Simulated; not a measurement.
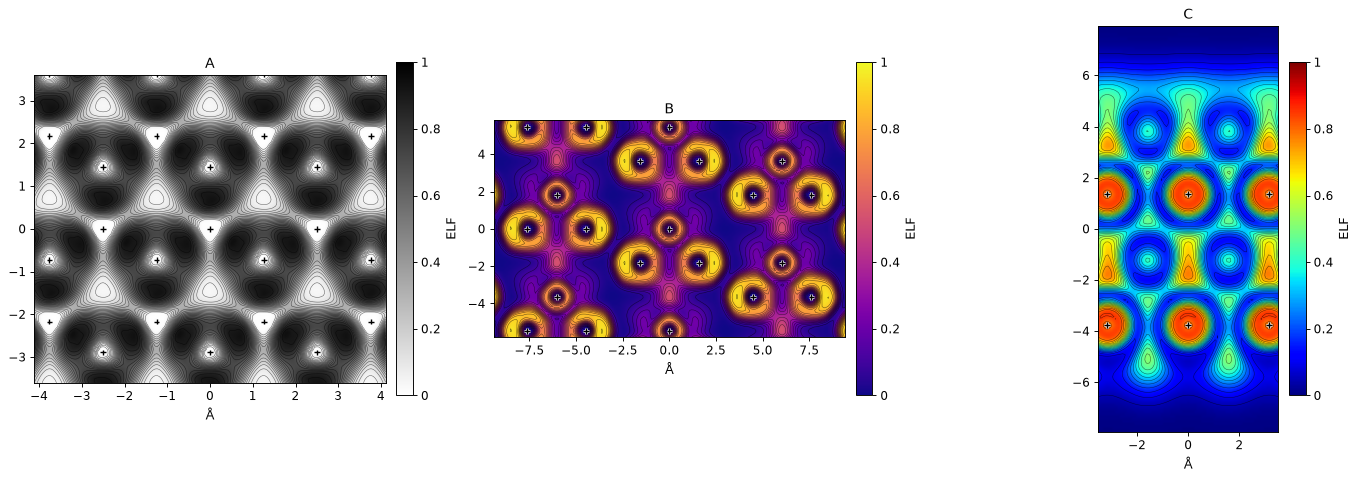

The electron localisation function of 3 systems, each on a plane through atoms (crosses mark nuclei in the plane).

Theory: DFT PBE+D3(BJ), scalar-relativistic, plane waves, PAW.

System 1: BN, the (001) plane of the conventional cell. Space group R3m; a structure from a database of computed crystals, not necessarily the ambient phase.

```
B N
1.0
     2.50611    0.00000    0.00000
    -1.25306    2.17036    0.00000
     0.00000    0.00000    9.88465
B N
3 3
Cartesian
  1.2531 0.7234 3.2919
  0.0000 1.4469 6.5867
  0.0000 0.0000 9.8817
  0.0000 0.0000 3.2890
  1.2531 0.7234 6.5839
  0.0000 1.4469 9.8787
```

System 2: Hf (slab), the (100) plane of the calculation cell, a cut from vacuum to vacuum. Relaxed with some atoms held in place (force components of up to 0.6 eV/Å remain on those).

```
CELL_PARAMETERS angstrom
6.33970 0.00000 0.00000
-3.16985 5.49034 0.00000
0.00000 0.00000 23.52954
ATOMIC_POSITIONS crystal
Hf 0.33333 0.16667 0.34000
Hf 0.33333 0.66667 0.34000
Hf 0.83333 0.16667 0.34000
Hf 0.83333 0.66667 0.34000
Hf 0.16667 0.33333 0.44667
Hf 0.16667 0.83333 0.44667
Hf 0.66667 0.33333 0.44667
Hf 0.66667 0.83333 0.44667
Hf 0.33333 0.16667 0.55725
Hf 0.33333 0.66667 0.55725
Hf 0.83333 0.16667 0.55725
Hf 0.83333 0.66667 0.55725
Hf 0.16667 0.33333 0.65849
Hf 0.16667 0.83333 0.65849
Hf 0.66667 0.33333 0.65849
Hf 0.66667 0.83333 0.65849
```

System 3: WS$_{2}$, the (110) plane of the conventional cell. Space group R3m.

```cif
data_structure
_symmetry_space_group_name_H-M 'P 1'
_symmetry_Int_Tables_number 1
_cell_length_a 3.1572
_cell_length_b 3.1572
_cell_length_c 18.1179
_cell_angle_alpha 90.000
_cell_angle_beta 90.000
_cell_angle_gamma 120.000
_cell_volume 156.40
loop_
_atom_site_label
_atom_site_type_symbol
_atom_site_fract_x
_atom_site_fract_y
_atom_site_fract_z
_atom_site_occupancy
W1 W 0.66667 0.33333 0.33268 1
W2 W 0.33333 0.66667 0.66601 1
W3 W 0.00000 0.00000 0.99934 1
S1 S 0.66667 0.33333 0.08611 1
S2 S 0.33333 0.66667 0.41944 1
S3 S 0.00000 0.00000 0.75278 1
S4 S 0.33333 0.66667 0.24584 1
S5 S 0.00000 0.00000 0.57918 1
S6 S 0.66667 0.33333 0.91251 1
```

Q: Match each panel to its system.

A: Panel A is system 1, BN: the plane holds B and N. B–N (1.45 Å): the ELF peaks at about 0.95 between the atoms, as expected for a polar covalent bond. Panel B is system 3, WS$_{2}$: the plane holds W and S. W–S (2.41 Å): the ELF peaks at about 0.85 in the valence shell of S, 0.8 Å from its nucleus, and is about 0.50 at the midpoint. Panel C is system 2, Hf: the plane holds Hf. Hf–Hf (3.17 Å): the ELF is about 0.30 at the midpoint; no shared electron pair shows on this line.

Wall time of the runs, where recorded: PBE+D3(BJ) cell relaxation (2 atoms), 17 s on 2 threads; PBE+D3(BJ) relaxation (16 atoms), 2.1 min on 4 threads. They ran on Arm Neoverse V2. Launch command of the longer: `dft run input.yaml --threads 4 --pin off --max-ram 12288MiB --backend cpu --events-out ev --progress --plain --runs-dir out`. This isn't a like-for-like benchmark. The hosts were shared, so the times are rough. The program was a development build.
